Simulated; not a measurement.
System: Zn2SeS, space group P-4m2, 4 atoms in the cell; a = 3.909 Å, c = 5.522 Å (tetragonal axes). Run without spin-orbit coupling: PBEsol, built-in PAW, 7×7×5 k mesh, 420 eV cutoff, Fermi-Dirac smearing of 0.05 eV. Run with it: PBEsol, built-in PAW, 7×7×5 k mesh, 420 eV cutoff, Fermi-Dirac smearing of 0.05 eV. Neither carries moments.

Without spin-orbit coupling the direct gap is 1.49 eV at Γ.

Q: What does spin-orbit coupling change near the gap?

A: Without it a twofold level lies 0.062 eV above a single one. The coupling mixes them into three pairs, the lower two 0.051 and 0.273 eV under the top one. The vertical gap goes from 1.49 to 1.40 eV at Γ.

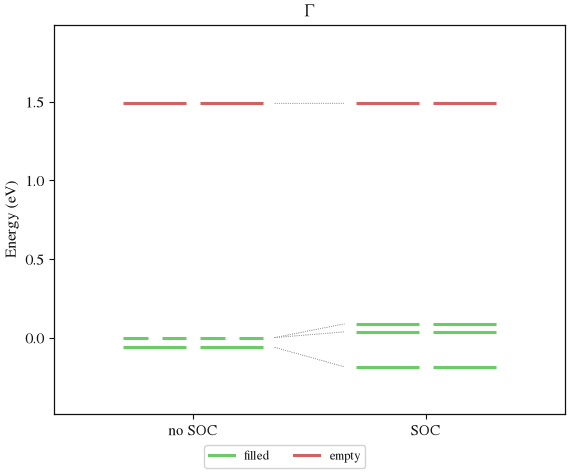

Levels at Γ, each bar one state with spin counted. Zero is the valence top without spin-orbit coupling, and the two sets are aligned on the mean of the six top valence states at Γ.

The PAW data sets were made with another functional. LDA, GGA and most meta-GGA functionals understate gaps. The cell comes from a database of computed structures, and whether it is the stable form of this composition wasn't checked.

Wall-clock times with 4 atoms in the input: PBEsol single point, 4.3 s on one thread of Intel Xeon at 2.3 GHz; PBEsol band structure with spin-orbit coupling, 76 s on 2 threads of Arm Neoverse V1. This isn't a like-for-like benchmark. The hosts were shared, so the times are rough. The program was a development build.
